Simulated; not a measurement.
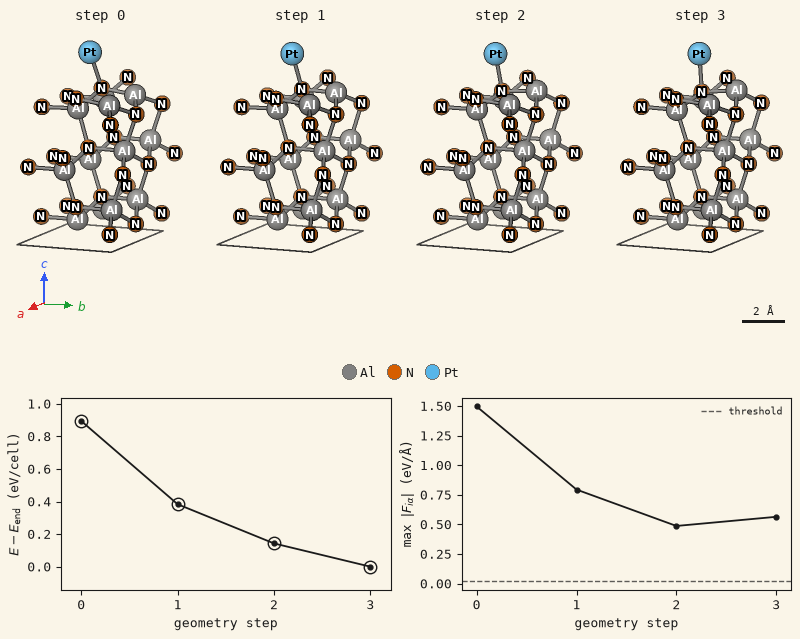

Frames of a constrained relaxation of a slab of composition Al12PtN12 (cut from the P6_3mc phase), marked on the history of the run. Style: ball-and-stick. Shown: the cell of the calculation, outlined in the plane, without the vacuum (origin shifted), slightly off an axis.

Case: Pt put near a bridge Al-N site. The slab is the (1 0 0) face of AlN with Pt on it. 12 atoms are held fixed.

These are results of an electronic-structure code, DFT PBE+D3(BJ), scalar-relativistic, plane waves, PAW, not measurements. Settings: plane-wave cutoff 420 eV; k-point mesh 5 × 6 × 1; occupations gaussian; smearing width 0.05 eV; collinear spin; dipole correction; atoms relaxed in a fixed cell; force threshold 0.02 eV/Å; at most 70 steps.

Question: Describe the path.

Answer: The run was cut off at its time limit before the relaxation converged, so the last structure is only a point on the way. The Pt atom moves most: 0.56 Å at 77° to the normal (−c side). Largest moves by element: Pt 0.56 Å, Al 0.26 Å, N 0.19 Å. The cell doesn't change. Near-neighbour distances that change, for instance: Al–Pt 3.021 → 2.524 Å, N–Pt 2.073 → 1.973 Å, Al–N 1.770 → 1.857 Å, Al–N 1.838 → 1.880 Å. Among the angles between lasting bonds that change: Al–N–Pt 103.3° → 82.4°, Al–N–Pt 133.8° → 120.9°, N–Al–N 116.4° → 105.4°. Over 3 geometry steps the energy falls by 0.894 eV per cell of the calculation. Largest force component left free by the constraints: 1.5 eV/Å at the start, 0.56 eV/Å at the end. The program noted that the starting moments weren't kept. The run took 15 min on 4 threads of Arm Neoverse V1, on a shared host, peak memory 2.7 GiB. From step 0 to 1: the Pt atom moves most (0.20 Å), energy −0.511 eV per cell of the calculation. From step 1 to 2: the Pt atom moves most (0.20 Å), energy −0.241 eV per cell of the calculation. From step 2 to 3: the Pt atom moves most (0.20 Å), energy −0.143 eV per cell of the calculation.

| step | E − E(0), meV/atom | largest force component, eV/Å |
| --- | --- | --- |
| 0 | 0.00 | 1.4962 |
| 1 | -20.43 | 0.7943 |
| 2 | -30.05 | 0.4870 |
| 3 | -35.76 | 0.5643 |

Limits of the set-up: the periodic images lie only 5.0 Å apart, so the values are limited by the cell's size.
